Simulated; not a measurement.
System: SrHI, space group P4/nmm (No. 129), 6 atoms in the cell.

```cif
data_structure
_symmetry_space_group_name_H-M 'P 1'
_symmetry_Int_Tables_number 1
_cell_length_a 4.3710
_cell_length_b 4.3710
_cell_length_c 8.4500
_cell_angle_alpha 90.000
_cell_angle_beta 90.000
_cell_angle_gamma 90.000
_cell_volume 161.44
loop_
_atom_site_label
_atom_site_type_symbol
_atom_site_fract_x
_atom_site_fract_y
_atom_site_fract_z
_atom_site_occupancy
I1 I 0.50000 0.00000 0.30000 1
I2 I 0.00000 0.50000 0.70000 1
Sr1 Sr 0.50000 0.00000 0.80000 1
Sr2 Sr 0.00000 0.50000 0.20000 1
H1 H 0.50000 0.50000 0.00000 1
H2 H 0.00000 0.00000 0.00000 1
```

Method: LDA, all-electron LAPW, no spin polarisation, no spin-orbit coupling, 6×6×3 k mesh.

Predict the main features of the band structure and density of states. The path is Γ–X–M–Γ–Z–R–A–Z.

A semiconductor. The gap along this path is 2.05 eV and direct: both edges lie at Z. At X the top valence band lies only 0.08 eV lower. The top valence level at Z is a single band, not degenerate (spin aside). The next level lies only 0.20 eV lower. The top valence band spans 0.8 eV and the lowest conduction band 2.0 eV. The direct gaps are 4.72 eV at A, 2.05 eV at Z and 3.94 eV at M.

Forces of over 1 eV/Å show positions far from the minimum, so gaps and moduli don't describe the material at rest. Spin-orbit coupling is left out, which matters for I. LDA, GGA and most meta-GGA functionals understate gaps.

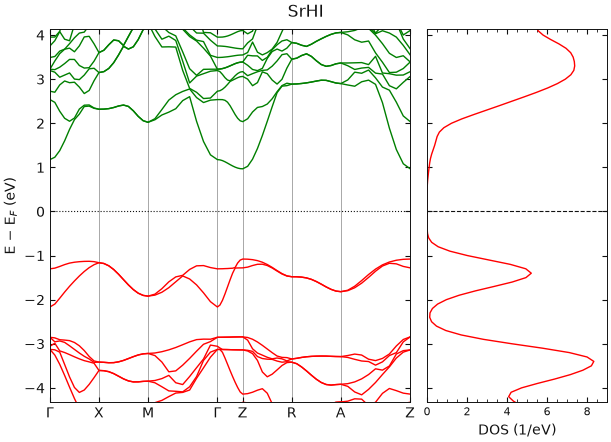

Band structure and density of states. Energies are counted from the Fermi level. The path runs straight from each named point to the next. The DOS curve is built from the levels of the k mesh with Gaussians 0.55 eV wide, which also blur the band edges; ripples of that width can come from the mesh.

Time and hardware: the LDA band structure behind this (6 atoms in its input) took 6.9 s of wall time on 4 threads of Intel Xeon 6975P-C (Granite Rapids), with a peak memory of 0.5 GiB. The command was `dft run input.yaml --threads 4 --pin off --max-ram 12288MiB --backend cpu --events-out ev --progress --plain --runs-dir out`. The host was shared with other jobs. The program was a development build.
